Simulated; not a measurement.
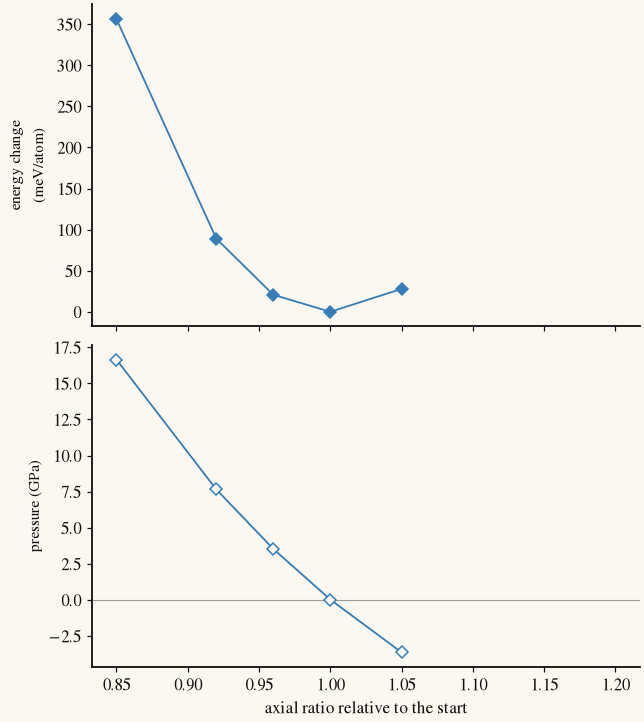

The plot gives the computed energy change and pressure against relative axial ratio for CaC₂, space group R-3m (No. 166).

Structure:
```
CELL_PARAMETERS angstrom
1.93073 1.11471 3.92730
-1.93073 1.11471 3.92730
0.00000 -2.22942 3.92730
ATOMIC_POSITIONS crystal
Ca 0.00000 0.00000 0.00000
C 0.55286 0.55286 0.55286
C 0.44714 0.44714 0.44714
```

Calculation: deformation of a crystal at fixed volume, lengths along the axis scaled against those across it, fractional coordinates fixed, by plane-wave density functional theory with PAW datasets, free energies less that of the undisturbed cell, pressure positive in compression; scalar-relativistic. Level: r2SCAN, no spin polarisation.

wave cutoff 500 eV; k mesh 9×9×9; occupations Gaussian; smearing width 0.05 eV; k shift (0, 0, 0) (mesh steps); start relaxed; path axial; axis direction (0, 0, 1) (Cartesian unit vector).

The points at relative axial ratio 1.10 and 1.20 are left out of the plot. What values does the calculation give there?

```json
{"axial ratio relative to the start": "1.10", "energy change (meV/atom)": "103", "pressure (GPa)": "-6.6"}
{"axial ratio relative to the start": "1.20", "energy change (meV/atom)": "356", "pressure (GPa)": "-11.0"}
```

Limits of the calculation: odd k mesh can miss points on the zone edge; the atomic fractions, and in a volume scan the shape, are frozen while scaling, which makes layered, chain and framework solids too stiff.

Timing: 7 of the runs behind this (r2SCAN single point; inputs of 3 atoms) took 10 to 13 s of wall time each (median 11 s), on one thread (processor not recorded). The program was a development build.
